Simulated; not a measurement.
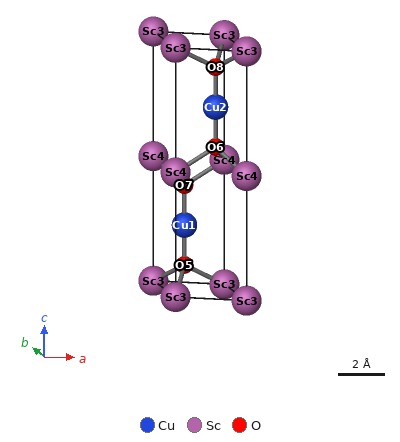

Figure 1. The input geometry of the first run (ball-and-stick view of the cell of the calculation, seen slightly off an axis; atoms are numbered from 1 in the order of the input). Near neighbours in the crystal (not all of them lie inside the picture): Cu has 2 O at 1.81 Å; Sc has 6 O at 2.11 Å; O has 1 Cu at 1.81 Å and 3 Sc at 2.11 Å.

# Two runs on ScCuO$_{2}$

System: ScCuO$_{2}$ (8 atoms in the cell).
Method of the first run: DFT with r2SCAN, PAW plane waves, no spin polarisation.

The structure derives from an entry of the Crystallography Open Database. Text and figures count atoms from 1; the logs count them from 0 in places.

**Input file, the first run**
```yaml
crystal:
  lattice:
    - [3.20587014, 0.0, 0.0]
    - [-1.60293507, 2.77636657, 0.0]
    - [0.0, 0.0, 11.31769158]
  atoms:
    - { symbol: Cu, position: [0.3333, 0.6667, 0.25] }
    - { symbol: Cu, position: [0.6666, 0.3333, 0.75] }
    - { symbol: Sc, position: [0.0, 0.0, 0.0] }
    - { symbol: Sc, position: [0.0, 0.0, 0.5] }
    - { symbol: O, position: [0.3333, 0.6667, 0.08984] }
    - { symbol: O, position: [0.6666, 0.3333, 0.58984] }
    - { symbol: O, position: [0.3333, 0.6667, 0.41016] }
    - { symbol: O, position: [0.6667, 0.3334, 0.91016] }
  symmetry: { tolerance: 0.0003 }
kpoints:
  mp_grid: { grid: [6, 6, 2], shift: [0, 0, 0] }
magnetization:
  spin_polarized: false
scf:
  occupations: { method: cold, width: 0.092 }
hamiltonian:
  pseudopotentials: { kind: paw }
  xc: r2scan
basis:
  ecutwfc: 500
output:
  forces: true
  stress: true
  eigenvalues: true
```

Command:
```bash
dft run input.yaml --threads 1 --pin off --max-ram 2560MiB --backend cpu --events-out ev --progress --plain --runs-dir out
```

Hardware: 1 thread of an x86-64 CPU, shared host.

**Output, shortened to warnings, some set-up lines, iterations and results (the first run)**
```
Warning: the atoms were moved onto the symmetric positions of the space group found under crystal.symmetry.tolerance 3.0e-4 (fractional; no operation is sought that the atoms, as they stand in a round, miss by more than twice it, and no atom is moved by as much as it), and the run uses the moved positions. Before a round's move an operation carried an atom to 3.61e-4 Å from where it should land, …
Basis set: ecut = 500 eV, 2543 PW (Γ), exchange–correlation on 96×96×360 points (64 copies of the dense FFT grid, shifted against one another)
Symmetry: 24 space group operations
k-points: 14 of 72
Initial density: superposition of atomic densities (neutral atoms: chi_scale 0, normalization atom), corrected by the library's trained network
[...]
SCF iter   1: F=—  HF=-19828.288870 eV  |F-HF|=—  |Δ(HF+E_count)|=         —  Δρ=2.65e-2  dr2=5.38e-1  dr2_τ=3.13e-1  ethr=1.77e-3  ⟨swp⟩=5.5  Hψ=2428  notcnv=0
SCF iter   2: F=—  HF=-19828.414807 eV  |F-HF|=—  |Δ(HF+E_count)|=   1.26e-1  S|Δr|=    0.00e0  Δρ=1.80e-2  dr2=1.71e-1  dr2_τ=5.99e-3  ethr=6.40e-4  ⟨swp⟩=2.7  Hψ=1487  …
SCF iter   3: F=—  HF=-19828.363533 eV  |F-HF|=—  |Δ(HF+E_count)|=   5.13e-2  S|Δr|=    0.00e0  Δρ=6.78e-3  dr2=3.36e-2  dr2_τ=1.25e-3  ethr=2.03e-4  ⟨swp⟩=2.0  Hψ=1346  …
SCF iter   4: F=—  HF=-19828.358289 eV  |F-HF|=—  |Δ(HF+E_count)|=   5.24e-3  S|Δr|=    0.00e0  Δρ=2.03e-3  dr2=2.56e-3  dr2_τ=2.17e-4  ethr=4.00e-5  ⟨swp⟩=1.3  Hψ=824  …
SCF iter   5: F=—  HF=-19828.358295 eV  |F-HF|=—  |Δ(HF+E_count)|=   6.08e-6  S|Δr|=    0.00e0  Δρ=6.70e-4  dr2=2.15e-4  dr2_τ=2.23e-5  ethr=3.04e-6  ⟨swp⟩=2.0  Hψ=922  …
SCF iter   6: F=—  HF=-19828.358399 eV  |F-HF|=—  |Δ(HF+E_count)|=   1.04e-4  S|Δr|=    0.00e0  Δρ=1.72e-4  dr2=1.78e-5  dr2_τ=9.37e-7  ethr=2.55e-7  ⟨swp⟩=2.6  Hψ=1122  …
SCF iter   7: F=—  HF=-19828.358391 eV  |F-HF|=—  |Δ(HF+E_count)|=   7.55e-6  S|Δr|=    0.00e0  Δρ=3.92e-5  dr2=9.19e-7  dr2_τ=4.01e-8  ethr=2.12e-8  ⟨swp⟩=2.3  Hψ=1025  …
SCF iter   8: F=-19828.358392 eV  HF=-19828.358392 eV  |F-HF|=3.85e-9  |Δ(HF+E_count)|=   5.58e-7  S|Δr|=    0.00e0  Δρ=7.48e-6  dr2=6.69e-8  dr2_τ=2.54e-9  ethr=1.19e-10  …
SCF 1 converged in 8 iterations: F = -19828.358392 eV  dr2 = 6.69e-8
SCF converged after 8 iterations
Stability not checked: this state was not tested for a lower state beside it, because cold or Methfessel-Paxton smearing, or corrected tetrahedra, fill the levels in a way that the test cannot read (fill_not_monotonic; see scf.lower_state_search)
Free energy (F): -19828.358392 eV
Harris-Foulkes:  -19828.358392 eV  (|F-HF|=3.85e-9)
Internal energy: -19828.358392 eV  (E = F + TS)
E sigma→0 (E₀):  -19828.358392 eV
Fermi energy:    10.897139 eV
Step filling:    the computed levels leave a gap of 2.5649 eV = 27.9 smearing widths at the electron count; against every level under it full and every level over it empty, smearing changes F+E_penalty+E_count by -1.83e-88 meV and its σ→0 estimate by -7.76e-85 meV
--- Per-component energies (eV) ---
  E_band       = -1336.205569
  E_kinetic    = 1834.096508
  E_local      = -13176.370619  (includes V_loc(G=0)·N_el)
  E_nonlocal   = 1145.661274
  E_hartree    = 5568.842264
  E_xc         = -664.255520
  E_vxc        = -958.462880  (∫ρ·V_xc dr)
  E_paw        = -5929.607262  (= ΣΔE_a)
  E_vpaw       = -1382.282363  (= ΣTr[D̂ρ^β])
  E_aug_tail   = 0.004121  (compensation charges beyond the density's cutoff)
  E_vtau       = 63.481215  (kinetic-family band-sum trace: ∫τ·v_τ [+ j·A + Jᵃ·Aᵃ] dr)
  E_ewald      = -8605.522194
  E_core_change = -1.206963  (= ΣΔE_core)
  E_smearing   = 0.000000  (= −TS)
  E_closure    = 0.000000  (closes the sum)
  Σ components = -19828.358392   (vs F -19828.358392, Δ=0.00e0)
--- Forces (eV/Å), atoms counted from 1 ---
  atom   1  Cu     0.00000000    -0.00000000     0.00000000
  atom   2  Cu    -0.00000000     0.00000000     0.00000000
  atom   3  Sc     0.00000000     0.00000000     0.00000000
  atom   4  Sc     0.00000000    -0.00000000     0.00000000
  atom   5  O     -0.00000000    -0.00000000    -0.08548811
  atom   6  O     -0.00000000     0.00000000    -0.08548811
  atom   7  O     -0.00000000    -0.00000000     0.08548811
  atom   8  O     -0.00000000     0.00000000     0.08548811
  max |Σ_I F_I| component: 2.78e-17 eV/Å
--- Stress (GPa, compression-positive) ---
        1.144961       0.000000       0.000000
        0.000000       1.144961       0.000000
        0.000000       0.000000       2.143045
  P = ⅓ Tr σ = 1.4777 GPa (14.777 kbar)
```

For the second run the input was changed thus:
```diff
+  mixing: { algorithm: anderson, beta: 0.05, ndim: 16 }
```

Predict how the results change.

Both reach the same energy, so the change doesn't alter the result. The SCF takes 18 iterations against 8.

**Output, shortened to warnings, some set-up lines, iterations and results (the second run)**
```
Warning: the atoms were moved onto the symmetric positions of the space group found under crystal.symmetry.tolerance 3.0e-4 (fractional; no operation is sought that the atoms, as they stand in a round, miss by more than twice it, and no atom is moved by as much as it), and the run uses the moved positions. Before a round's move an operation carried an atom to 3.61e-4 Å from where it should land, …
Basis set: ecut = 500 eV, 2543 PW (Γ), exchange–correlation on 96×96×360 points (64 copies of the dense FFT grid, shifted against one another)
Symmetry: 24 space group operations
k-points: 14 of 72
Initial density: superposition of atomic densities (neutral atoms: chi_scale 0, normalization atom), corrected by the library's trained network
[...]
SCF iter   1: F=—  HF=-19828.288870 eV  |F-HF|=—  |Δ(HF+E_count)|=         —  Δρ=2.65e-2  dr2=5.38e-1  dr2_τ=3.13e-1  ethr=1.77e-3  ⟨swp⟩=5.5  Hψ=2428  notcnv=0
SCF iter   2: F=—  HF=-19828.430549 eV  |F-HF|=—  |Δ(HF+E_count)|=   1.42e-1  S|Δr|=    0.00e0  Δρ=2.16e-2  dr2=3.93e-1  dr2_τ=6.43e-3  ethr=6.40e-4  ⟨swp⟩=2.0  Hψ=930  …
SCF iter   3: F=—  HF=-19828.395110 eV  |F-HF|=—  |Δ(HF+E_count)|=   3.54e-2  S|Δr|=    0.00e0  Δρ=1.44e-2  dr2=1.90e-1  dr2_τ=3.09e-3  ethr=4.68e-4  ⟨swp⟩=2.0  Hψ=792  …
SCF iter   4: F=—  HF=-19828.369429 eV  |F-HF|=—  |Δ(HF+E_count)|=   2.57e-2  S|Δr|=    0.00e0  Δρ=5.93e-3  dr2=2.28e-2  dr2_τ=9.00e-4  ethr=2.26e-4  ⟨swp⟩=2.0  Hψ=1049  …
SCF iter   5: F=—  HF=-19828.366043 eV  |F-HF|=—  |Δ(HF+E_count)|=   3.39e-3  S|Δr|=    0.00e0  Δρ=5.16e-3  dr2=1.59e-2  dr2_τ=8.03e-4  ethr=2.71e-5  ⟨swp⟩=1.0  Hψ=812  …
[... 9 lines ...]
SCF iter  15: F=—  HF=-19828.358390 eV  |F-HF|=—  |Δ(HF+E_count)|=   1.90e-6  S|Δr|=    0.00e0  Δρ=2.82e-5  dr2=3.00e-7  dr2_τ=3.02e-8  ethr=6.10e-10  ⟨swp⟩=2.0  Hψ=807  …
SCF iter  16: F=—  HF=-19828.358393 eV  |F-HF|=—  |Δ(HF+E_count)|=   2.44e-6  S|Δr|=    0.00e0  Δρ=1.02e-5  dr2=1.10e-7  dr2_τ=5.90e-9  ethr=3.57e-10  ⟨swp⟩=2.0  Hψ=1253  …
SCF iter  17: F=—  HF=-19828.358393 eV  |F-HF|=—  |Δ(HF+E_count)|=   1.23e-7  S|Δr|=    0.00e0  Δρ=9.08e-6  dr2=8.58e-8  dr2_τ=3.97e-9  ethr=1.19e-10  ⟨swp⟩=7.0  Hψ=2168  …
SCF iter  18: F=-19828.358392 eV  HF=-19828.358392 eV  |F-HF|=1.41e-9  |Δ(HF+E_count)|=   6.15e-7  S|Δr|=    0.00e0  Δρ=3.36e-6  dr2=6.01e-9  dr2_τ=1.85e-9  ethr=1.02e-10  …
SCF 1 converged in 18 iterations: F = -19828.358392 eV  dr2 = 6.01e-9
SCF converged after 18 iterations
Stability not checked: this state was not tested for a lower state beside it, because cold or Methfessel-Paxton smearing, or corrected tetrahedra, fill the levels in a way that the test cannot read (fill_not_monotonic; see scf.lower_state_search)
Free energy (F): -19828.358392 eV
Harris-Foulkes:  -19828.358392 eV  (|F-HF|=1.41e-9)
Internal energy: -19828.358392 eV  (E = F + TS)
E sigma→0 (E₀):  -19828.358392 eV
Fermi energy:    10.897190 eV
Step filling:    the computed levels leave a gap of 2.5649 eV = 27.9 smearing widths at the electron count; against every level under it full and every level over it empty, smearing changes F+E_penalty+E_count by -1.84e-88 meV and its σ→0 estimate by -7.77e-85 meV
--- Per-component energies (eV) ---
  E_band       = -1336.198893
  E_kinetic    = 1834.095128
  E_local      = -13176.351895  (includes V_loc(G=0)·N_el)
  E_nonlocal   = 1145.661290
  E_hartree    = 5568.827152
  E_xc         = -664.255555
  E_vxc        = -958.462937  (∫ρ·V_xc dr)
  E_paw        = -5929.609475  (= ΣΔE_a)
  E_vpaw       = -1382.283163  (= ΣTr[D̂ρ^β])
  E_aug_tail   = 0.004121  (compensation charges beyond the density's cutoff)
  E_vtau       = 63.481215  (kinetic-family band-sum trace: ∫τ·v_τ [+ j·A + Jᵃ·Aᵃ] dr)
  E_ewald      = -8605.522194
  E_core_change = -1.206963  (= ΣΔE_core)
  E_smearing   = 0.000000  (= −TS)
  E_closure    = -0.000000  (closes the sum)
  Σ components = -19828.358392   (vs F -19828.358392, Δ=0.00e0)
--- Forces (eV/Å), atoms counted from 1 ---
  atom   1  Cu     0.00000000    -0.00000000     0.00000000
  atom   2  Cu    -0.00000000     0.00000000     0.00000000
  atom   3  Sc     0.00000000     0.00000000     0.00000000
  atom   4  Sc    -0.00000000     0.00000000     0.00000000
  atom   5  O     -0.00000000    -0.00000000    -0.08547311
  atom   6  O     -0.00000000     0.00000000    -0.08547311
  atom   7  O      0.00000000    -0.00000000     0.08547311
  atom   8  O      0.00000000     0.00000000     0.08547311
  max |Σ_I F_I| component: 5.20e-18 eV/Å
--- Stress (GPa, compression-positive) ---
        1.144873      -0.000000       0.000000
        0.000000       1.144873       0.000000
        0.000000       0.000000       2.143292
  P = ⅓ Tr σ = 1.4777 GPa (14.777 kbar)
```

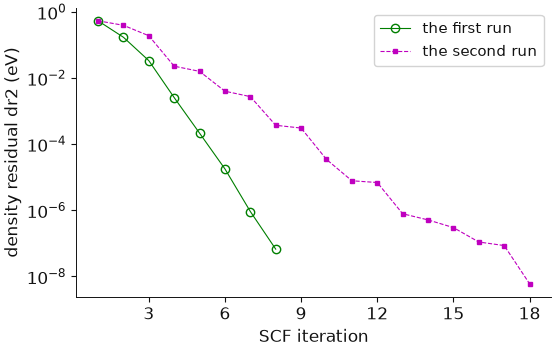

Figure 2. Convergence of the two runs: density residual dr2 against the SCF iteration. The first run takes 8 iterations in all, and the second run takes 18.

**The two runs side by side**

```tsv
quantity	the first run	the second run
outcome	converged	converged
free energy per atom (eV)	−2478.5448	−2478.5448
gap on the mesh (eV)	2.56	2.56
pressure (GPa)	1.48	1.48
largest force (eV/Å)	0.085	0.085
SCF iterations	8	18
irreducible k-points	14	14
plane waves at Γ	2543	2543
wall time (shared host)	8.4 s	13 s
```

For both runs: Warnings: the structure was made exactly symmetric.
